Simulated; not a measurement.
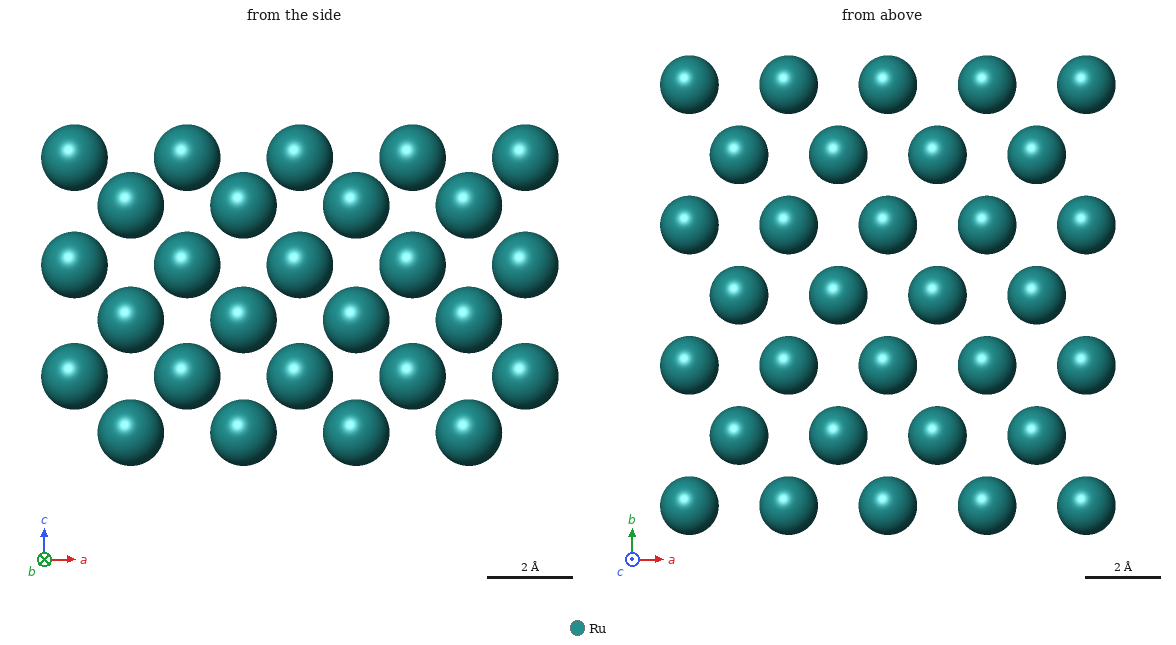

A spheres-only picture of a periodic slab, seen from the side and from above. The surface normal points up in side views; the vacuum is left out. 4×3 cells are drawn in the plane, with atoms at the edges repeated.

The cell holds 6 Ru. The slab was cut from bulk Ru (Fm-3m).

Q: What is the thickness of the slab?

A: About 7 Å from the lowest to the highest atom.

Q: How are the atomic planes stacked?

A: Six planes: Ru / Ru / Ru / Ru / Ru / Ru.

Q: What is the orientation of the surface?

A: (1 1 0).

Method: DFT PBEsol, scalar-relativistic, plane waves, PAW; a cutoff energy of 420 eV, k-points on an 11×8×1 grid, Gaussian smearing of 0.1 eV, no spin polarisation.

Q: Estimate the work function for the two faces.

A: 4.47 eV at the top and 4.42 eV at the bottom.

The cell started as a structure as deposited in the Crystallography Open Database, from which, or from its relaxed cell, a slab was cut. The atoms were relaxed in a fixed cell with the program, DFT PBEsol, scalar-relativistic, plane waves, PAW, but for three held in place.

Some atoms were held in place while the others relaxed, and force components of up to 1.7 eV/Å remain on the held ones.

Timing: a run of the PBEsol relaxation behind this (6 atoms in its input) took 3.6 min (wall time) on one thread (processor not recorded). The program was a development build.
